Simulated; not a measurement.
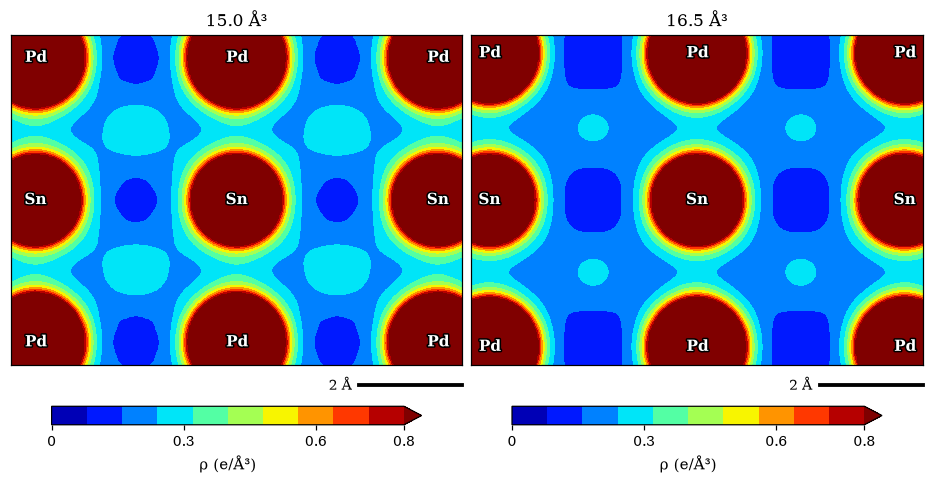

SnPd$_{3}$. The valence pseudo-density of cells scaled evenly to different volumes (given per atom above each panel), on the (110) plane of each (indices in the axes of the cell below), at one length scale and on one colour scale.

The calculation used an electronic-structure code, DFT PBE, scalar-relativistic, plane waves, PAW.

Core electrons are frozen (PAW), and the valence fields are smoothed inside the atomic spheres.

The largest cell:

```xyz
4
Lattice="4.0394 0.0000 0.0000 0.0000 4.0394 0.0000 0.0000 0.0000 4.0394" Properties=species:S:1:pos:R:3 pbc="T T T"
Sn    0.0000    0.0000    0.0000
Pd    2.0197    2.0197    0.0000
Pd    0.0000    2.0197    2.0197
Pd    2.0197    0.0000    2.0197
```

| volume (Å³/atom) | Sn–Pd contact in the plane (Å) | ρ at its midpoint (e/Å³) | pressure (GPa) | 
| --- | --- | --- | --- |
| 14.99 | 2.768 | 0.307 | 18.2 | 
| 15.61 | 2.805 | ? | ? | 
| 16.48 | 2.856 | 0.264 | 0.0 | 

Question: What values belong in the row with question marks?

Answer: Over the known rows ln ρ falls by 1.71 per Å of Sn–Pd distance (the line through the two), which gives 0.288 e/Å³ at 2.805 Å; the calculation gives 0.289 e/Å³. For the pressure, a straight line in volume between the neighbouring rows gives 10.6 GPa; the calculation gives 9.4, lower because pressure rises ever faster on compression.

Cost: 3 timed runs behind this (PBE single point; inputs of 4 atoms) took 7.8 to 36 s of wall time each, on one thread of Arm Neoverse V2. Launch command: `dft run input.yaml --threads 1 --pin off --max-ram 2560MiB --backend cpu --events-out ev --progress --plain --runs-dir out`. The hosts were shared, so the times are rough. The program was a development build.
